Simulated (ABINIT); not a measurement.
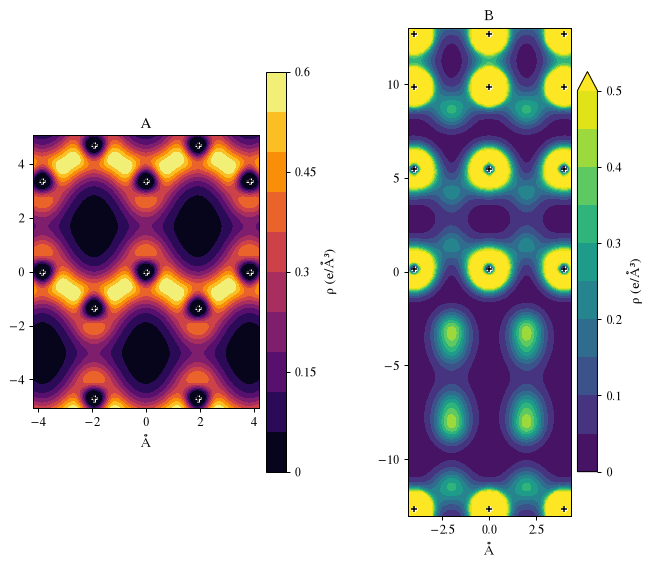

The valence electron density of 2 systems, each on a plane through atoms (crosses mark nuclei in the plane).

These are results of Kohn-Sham DFT of a periodic cell, r2SCAN, JTH PAW PBE v2.0 (ABINIT 10.8.3), not measurements.

System 1: Si, the (11̄0) plane of the conventional cell. Space group I4/mmm; a structure from a database of computed crystals, not necessarily the ambient phase.

System 2: InSe, the (100) plane of the conventional cell. Space group R3m.

**Match each panel to its system.**

Panel A is system 1, Si: the plane holds Si. Si–Si (2.34 Å): ρ is about 0.59 e/Å³ halfway. Panel B is system 2, InSe: the plane holds In and Se. In–In (2.82 Å): the density is about 0.34 e/Å³ at the midpoint.

Time and hardware: of two timed runs behind this (r2SCAN band structure; inputs of 4 atoms), the shorter took 23 min of wall time and the longer 25 min, on one thread of Arm Neoverse V2. The hosts were shared with other jobs.
